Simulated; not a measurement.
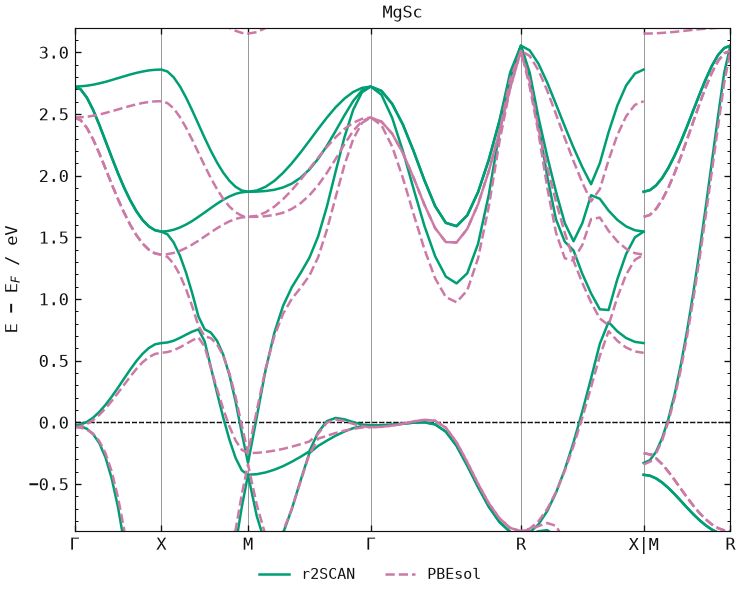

Band structures of CsCl-type MgSc, space group Pm-3m, 2 atoms in the cell (cubic a = 3.596 Å), by two methods on the same cell. Each is counted from its own Fermi level.

Q: How do the methods compare?

A: Both give a metal. Levels within 1 eV of the Fermi level in either run differ by 0.06 eV on average and by 0.18 eV at most (at M). Filled levels 1 to 5 eV under it lie 0.18 eV deeper on average in r2SCAN than in PBEsol.

Settings. r2SCAN: built-in PAW, no spin polarisation, no spin-orbit coupling, 4×4×4 k mesh, 500 eV cutoff, Fermi-Dirac smearing of 0.05 eV. PBEsol: built-in PAW, no spin polarisation, no spin-orbit coupling, 4×4×4 k mesh, 420 eV cutoff, Fermi-Dirac smearing of 0.05 eV.

Bands are joined in order of energy. The k mesh is coarse, so the values aren't converged. The PAW data sets were made with another functional. The cell comes from a database of computed structures, and whether it is the stable form of this composition wasn't checked.

Wall-clock times with 2 atoms in the input: PBEsol band structure, 1.2 s; r2SCAN band structure, 2.5 s. They ran on 2 threads of Arm Neoverse V1. The times give a sense of scale, and aren't a controlled comparison. The hosts were shared with other jobs. The program was a development build.
